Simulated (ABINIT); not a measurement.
**Band-structure run, with input and output: Ti (part 3 of 3)**

The same run, continued: Ti (Im-3m, 1 atom in the cell); Kohn-Sham DFT of a periodic cell, LDA, PseudoDojo NC SR LDA v0.4.1 standard, no spin polarisation (ABINIT 10.8.3); cutoff 1142.88 eV, 11×11×11 k-mesh, fermi-dirac of 0.05 eV. The structure derives from an entry of the Crystallography Open Database.

Geometry of the input (Å; fractional positions):
```
-1.6410  1.6410  1.6410
1.6410  -1.6410  1.6410
1.6410  1.6410  -1.6410
Ti 0.0000  0.0000  0.0000
```

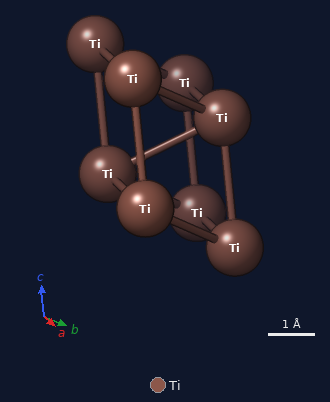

**Figure 1.** The structure (ball-and-stick view of the cell of the calculation, seen slightly off an axis).

Output, continued:
```
 cartesian coordinates (angstrom) at end:
    1      0.00000000000000     0.00000000000000     0.00000000000000
 length scales=  1.000000000000  1.000000000000  1.000000000000 bohr
              =  0.529177210544  0.529177210544  0.529177210544 angstroms
 Eigenvalues (   eV  ) for nkpt=  30  k points:
 kpt#   1, nband= 14, wtk=  1.00000, kpt=  0.0000  0.0000  0.0000 (reduced coord)
 -46.75681  -22.94243  -22.94243  -22.94243    3.35136   10.13423   10.13423   10.13423
  11.87848   11.87848   26.60991   26.60991   26.60991   32.40293
 kpt#   2, nband= 14, wtk=  1.00000, kpt=  0.0714 -0.0714  0.0714 (reduced coord)
 -46.74421  -22.98849  -22.96351  -22.96351    3.69244   10.10676   10.10676   10.26114
  11.58790   11.98424   25.92600   26.86682   26.86682   30.32324
 kpt#   3, nband= 14, wtk=  1.00000, kpt=  0.1429 -0.1429  0.1429 (reduced coord)
 -46.70979  -23.10362  -23.02340  -23.02340    4.64411   10.09747   10.09747   10.62475
  10.81024   12.23910   24.93778   26.79412   26.79412   27.39516
 kpt#   4, nband= 14, wtk=  1.00000, kpt=  0.2143 -0.2143  0.2143 (reduced coord)
 -46.66245  -23.23513  -23.11200  -23.11200    5.96764    9.77620   10.25884   10.25884
  11.17257   12.52003   24.30738   25.10275   25.10275   25.20560
 kpt#   5, nband= 14, wtk=  1.00000, kpt=  0.2857 -0.2857  0.2857 (reduced coord)
 -46.61330  -23.33487  -23.21304  -23.21304    7.14451    8.73735   10.71409   10.71409
  11.81491   12.98038   22.70988   22.70988   24.01031   24.20293
 kpt#   6, nband= 14, wtk=  1.00000, kpt=  0.3571 -0.3571  0.3571 (reduced coord)
 -46.57217  -23.38423  -23.30638  -23.30638    7.52025    7.88403   11.49564   11.49564
  12.42844   14.24966   20.33273   20.33273   23.91080   24.15993
 kpt#   7, nband= 14, wtk=  1.00000, kpt=  0.4286 -0.4286  0.4286 (reduced coord)
 -46.54550  -23.39609  -23.37218  -23.37218    7.29870    7.33270   12.46982   12.46982
  12.87460   16.22366   18.34256   18.34256   23.89641   24.26267
 kpt#   8, nband= 14, wtk=  1.00000, kpt=  0.5000 -0.5000  0.5000 (reduced coord)
 -46.53634  -23.39589  -23.39589  -23.39589    7.14290    7.14290   13.03845   13.03845
  13.03845   17.42704   17.42704   17.42704   23.89908   23.89908
 kpt#   9, nband= 14, wtk=  1.00000, kpt=  0.4000 -0.4000  0.5000 (reduced coord)
 -46.54507  -23.41570  -23.37292  -23.35431    7.31403    7.31761   12.31347   12.43176
  13.07067   16.98873   17.44824   18.29848   23.99787   24.47878
 kpt#  10, nband= 14, wtk=  1.00000, kpt=  0.3000 -0.3000  0.5000 (reduced coord)
 -46.56788  -23.46730  -23.31235  -23.24417    7.64694    7.82984   11.00060   11.33347
  13.15587   15.89516   17.52983   20.07737   23.88851   26.06285
 kpt#  11, nband= 14, wtk=  1.00000, kpt=  0.2000 -0.2000  0.5000 (reduced coord)
 -46.59596  -23.53050  -23.23657  -23.10537    7.55355    8.64094    9.82894   10.99457
  13.26286   14.49202   17.64924   22.09452   23.46446   28.44908
 kpt#  12, nband= 14, wtk=  1.00000, kpt=  0.1000 -0.1000  0.5000 (reduced coord)
 -46.61859  -23.58119  -23.17451  -22.99081    7.03310    9.05256    9.65403   11.51549
  13.06153   13.35085   17.75239   22.87842   24.08840   30.23731
 kpt#  13, nband= 14, wtk=  1.00000, kpt=  0.0000  0.0000  0.5000 (reduced coord)
 -46.62721  -23.60044  -23.15062  -22.94649    6.78204    8.78236   10.36305   11.85767
  12.20364   13.38480   17.79305   22.56791   25.26243   28.93139
 kpt#  14, nband= 14, wtk=  1.00000, kpt=  0.0000  0.0000  0.4000 (reduced coord)
 -46.63972  -23.53991  -23.13107  -22.94608    6.61234    8.89580    9.84237   11.83268
  12.14871   12.97155   18.93182   22.99825   25.98290   28.77870
 kpt#  15, nband= 14, wtk=  1.00000, kpt=  0.0000  0.0000  0.3000 (reduced coord)
 -46.67233  -23.37926  -23.07956  -22.94503    5.80443    9.20616    9.51511   11.67187
  12.03199   12.03352   21.44479   24.16211   27.83073   28.31334
 kpt#  16, nband= 14, wtk=  1.00000, kpt=  0.0000  0.0000  0.2000 (reduced coord)
 -46.71238  -23.17610  -23.01523  -22.94377    4.60524    9.62064    9.82254   11.06300
  11.56216   11.93450   24.14628   25.63582   27.59908   30.28009
 kpt#  17, nband= 14, wtk=  1.00000, kpt=  0.0000  0.0000  0.1000 (reduced coord)
 -46.74457  -23.00774  -22.96265  -22.94279    3.68507    9.98617   10.08491   10.37804
  11.72121   11.88871   26.02370   26.51498   26.90302   31.37134
 kpt#  18, nband= 14, wtk=  1.00000, kpt=  0.0000  0.0000  0.0000 (reduced coord)
 -46.75681  -22.94243  -22.94243  -22.94243    3.35136   10.13423   10.13423   10.13423
  11.87848   11.87848   26.60991   26.60991   26.60991   32.40293
 kpt#  19, nband= 14, wtk=  1.00000, kpt=  0.0417  0.0417  0.0417 (reduced coord)
 -46.74411  -23.01612  -22.95015  -22.95015    3.69871   10.00669   10.00669   10.43155
  11.80716   11.80716   26.22856   26.22856   26.89819   32.12697
 kpt#  20, nband= 14, wtk=  1.00000, kpt=  0.0833  0.0833  0.0833 (reduced coord)
 -46.71125  -23.19331  -22.97537  -22.97537    4.66390    9.60270    9.60270   11.28776
  11.77276   11.77276   24.77022   24.77022   27.76278   28.18774
 kpt#  21, nband= 14, wtk=  1.00000, kpt=  0.1250  0.1250  0.1250 (reduced coord)
 -46.67133  -23.37306  -23.02214  -23.02214    6.03833    9.07562    9.07562   11.89656
  11.89656   12.58675   22.82987   22.82987   24.47646   29.20279
 kpt#  22, nband= 14, wtk=  1.00000, kpt=  0.1667  0.1667  0.1667 (reduced coord)
 -46.63866  -23.46025  -23.09168  -23.09168    7.48673    8.68147    8.68147   12.07687
  12.07687   14.15472   20.99542   20.99542   21.35435   31.21648
 kpt#  23, nband= 14, wtk=  1.00000, kpt=  0.2083  0.2083  0.2083 (reduced coord)
 -46.62131  -23.41467  -23.17804  -23.17804    8.48102    8.53455    8.53455   12.21233
  12.21233   15.93917   19.25995   19.43027   19.43027   33.80066
 kpt#  24, nband= 14, wtk=  1.00000, kpt=  0.2500  0.2500  0.2500 (reduced coord)
 -46.61742  -23.26773  -23.26773  -23.26773    8.59686    8.59686    8.59686   12.26106
  12.26106   18.17894   18.17894   18.17894   18.36395   36.94934
 kpt#  25, nband= 14, wtk=  1.00000, kpt=  0.2917  0.1250  0.2917 (reduced coord)
 -46.61747  -23.34411  -23.34411  -23.10593    8.26158    8.72156    8.72156   12.20876
  12.20876   17.33271   17.33271   18.11579   21.16776   33.60968
 kpt#  26, nband= 14, wtk=  1.00000, kpt=  0.3333  0.0000  0.3333 (reduced coord)
 -46.61098  -23.39427  -23.39427  -23.02416    8.24479    8.69582    8.69582   12.09811
  12.09811   17.01266   17.01266   18.13287   24.69838   30.37394
 kpt#  27, nband= 14, wtk=  1.00000, kpt=  0.3750 -0.1250  0.3750 (reduced coord)
 -46.59316  -23.41459  -23.41459  -23.06737    8.35332    8.35332    8.93844   12.13545
  12.13545   17.12767   17.12767   18.18869   27.65899   27.66064
 kpt#  28, nband= 14, wtk=  1.00000, kpt=  0.4167 -0.2500  0.4167 (reduced coord)
 -46.56783  -23.41222  -23.41222  -23.20143    7.79893    7.79893   10.34102   12.43917
  12.43917   17.35650   17.35650   18.13744   25.59247   25.59248
 kpt#  29, nband= 14, wtk=  1.00000, kpt=  0.4583 -0.3750  0.4583 (reduced coord)
 -46.54534  -23.40139  -23.40139  -23.33889    7.32432    7.32432   12.07158   12.84288
  12.84288   17.44249   17.44249   17.79407   24.31856   24.31859
 kpt#  30, nband= 14, wtk=  1.00000, kpt=  0.5000 -0.5000  0.5000 (reduced coord)
 -46.53634  -23.39589  -23.39589  -23.39589    7.14290    7.14290   13.03845   13.03845
  13.03845   17.42704   17.42704   17.42704   23.89908   23.89908

== END DATASET(S) ==============================================================
================================================================================

 -outvars: echo values of variables after computation  --------
            acell      1.0000000000E+00  1.0000000000E+00  1.0000000000E+00 Bohr
           etotal1    -5.9340285224E+01
            fcart1    -0.0000000000E+00 -0.0000000000E+00 -0.0000000000E+00
            rprim     -3.1010405705E+00  3.1010405705E+00  3.1010405705E+00
                       3.1010405705E+00 -3.1010405705E+00  3.1010405705E+00
                       3.1010405705E+00  3.1010405705E+00 -3.1010405705E+00
           strten1     3.7037343626E-04  3.7037343626E-04  3.7037343626E-04
                       0.0000000000E+00  0.0000000000E+00  0.0000000000E+00
 Calculation completed.
```

Launch command: `abinit run.abi > log 2>&1`.
